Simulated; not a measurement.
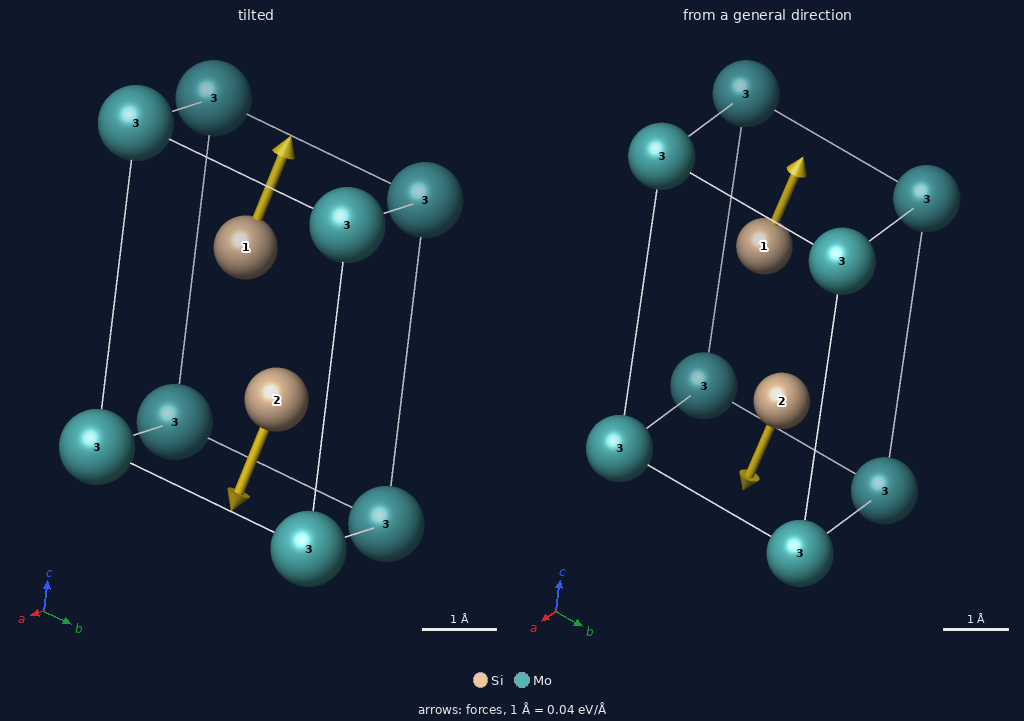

Spheres-only representation of a periodic structure, projected slightly off an axis and from a general direction. The frame is the cell (the run's own, in a reduced setting); atoms at its boundary are shown with their periodic copies. The arrows are the computed forces on the atoms.

System: Si₂Mo. All computed values are from DFT PBE, scalar-relativistic, plane waves, PAW. Settings: wavefunction cutoff 420 eV, k-points about 0.19 Å⁻¹ apart, Gaussian smearing of 0.05 eV, no spin polarisation.

Could this be the end point of a relaxation?

Answer. No. The atoms still feel forces of up to about 0.051 eV/Å, above a usual threshold of 0.01 to 0.03 eV/Å.

Which atom is furthest from force balance?

Answer. Si1 and Si2, about 0.051 eV/Å.

The cell started as a structure as deposited in the Crystallography Open Database. The cell was then strained or its atoms displaced on purpose. It went into a calculation with the program.

Cost: the PBE single point behind this (3 atoms in its input) took 3.1 s on 4 threads of Arm Neoverse V2, with a peak memory of 0.51 GiB. The command was `dft run input.yaml --threads 4 --pin off --max-ram 7168MiB --backend cpu --events-out ev --progress --plain --runs-dir out`. The host was shared, and the program was a development build.
